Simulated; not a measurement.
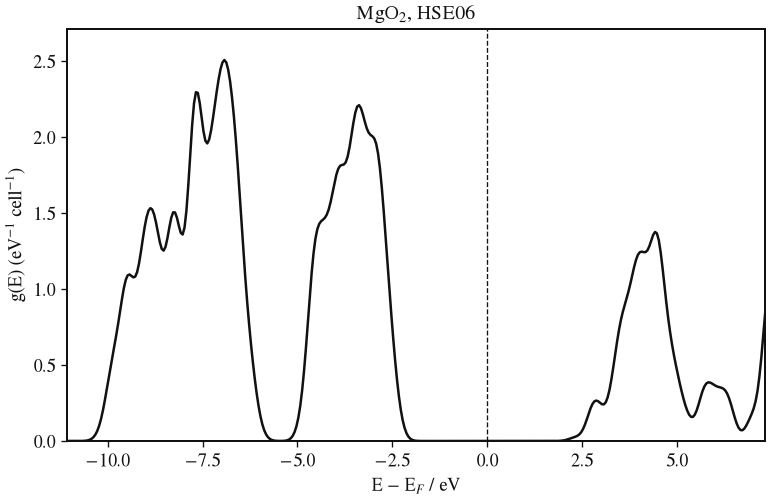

Density of states of MgO$_{2}$, space group P-1 (No. 2), 3 atoms in the cell, shear (xy) strain +3.4%. Computed with an electronic-structure code: DFT, HSE06, plane waves, PAW, no spin polarisation, 6×6×6 k mesh. Energies are counted from the Fermi level, put mid-gap where there is a gap. The curve is built from the levels of the k mesh with Gaussians 0.4 eV wide, which also blur the band edges.

There is a gap; over the k points computed it is 4.65 eV (direct among those points). The upper group of valence states starts about 2.5 eV under the valence-band top (which lies at −2.3 eV on this axis), with a gap beneath it; it holds about 4 electrons a cell.

The atoms aren't at rest in this cell (largest force 0.8 eV/Å), so the relaxed material can differ.

Timing: the HSE06 single point behind this (3 atoms in its input) needed 40 s (wall time) on 4 threads of Arm Neoverse V1, with a peak memory of 1.4 GiB. The host was shared, so the time is rough. The program was a development build.
